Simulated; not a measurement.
ScAs

```
CELL_PARAMETERS angstrom
5.46400 0.00000 0.00000
0.00000 5.46400 0.00000
0.00000 0.00000 5.46400
ATOMIC_POSITIONS crystal
As 0.50000 0.00000 0.00000
As 0.00000 0.50000 0.00000
As 0.00000 0.00000 0.50000
As 0.50000 0.50000 0.50000
Sc 0.00000 0.00000 0.00000
Sc 0.50000 0.50000 0.00000
Sc 0.50000 0.00000 0.50000
Sc 0.00000 0.50000 0.50000
```

Space group Fm-3m.

Level of theory: Kohn-Sham DFT of a periodic cell, BPBE, spin-orbit coupling, built-in PAW.

In a PAW calculation such maps are meaningful between the atoms, not at the nuclei.

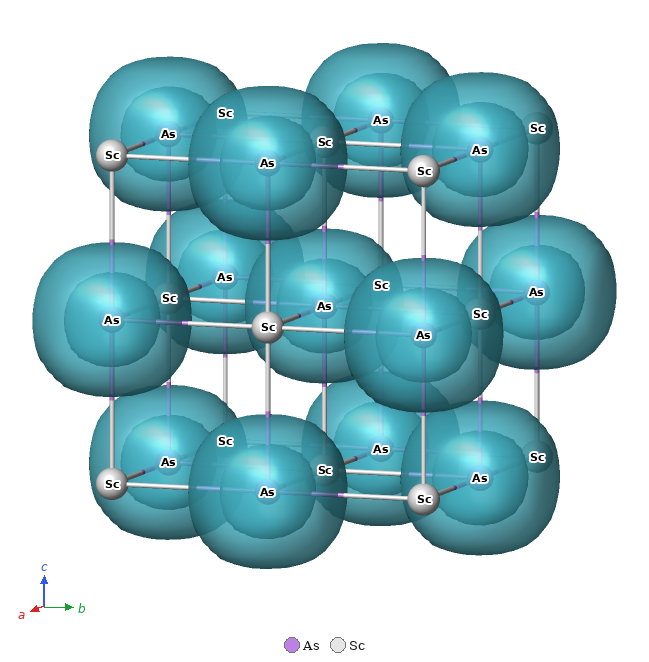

Figure 1. Isosurface of the ELF at 0.65 (cyan), seen slightly off an axis. Core shells and regions of very low density are left out. Sticks mark near contacts.

Identify the bonds, lone pairs and shells in this picture.

The surface consists of four regions wrapped around As (the valence shell of each), counted in one cell of 8 atoms. Regions shared between cells count once. Profiles from the grid: Sc–As (2.73 Å): the ELF is about 0.45 at the midpoint.

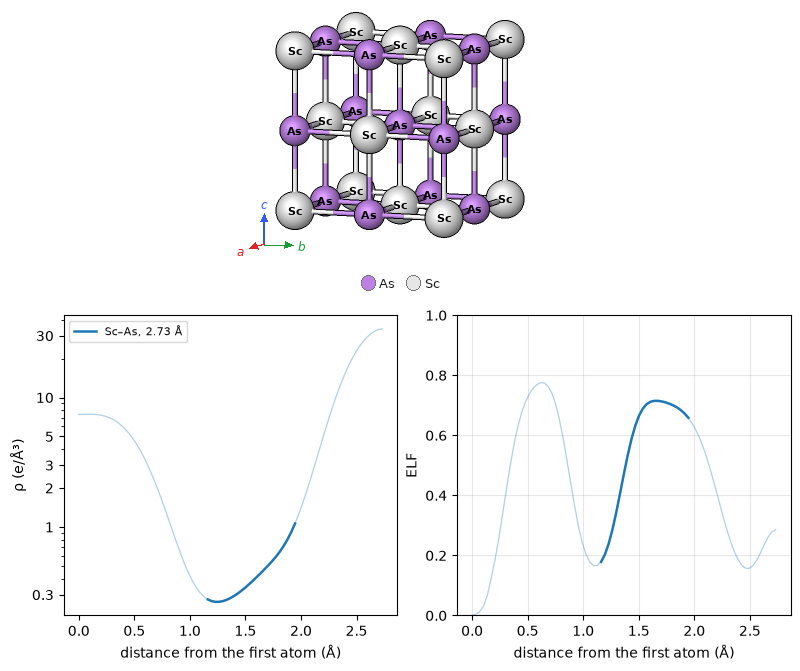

Figure 2. Valence charge density (pseudo) and electron localisation function along straight lines between neighbouring atoms. Thin, pale parts lie inside the atomic spheres. The structure is drawn too.

What can be read from the curves?

Sc–As (2.73 Å): ρ at the midpoint is about 0.28 e/Å³; the ELF is about 0.45 at the midpoint.

Time and hardware: the run behind this (2 atoms in its input) took 5.1 s of wall time on 2 threads of Arm Neoverse V2. The host was shared, so the time is rough. The program was a development build.
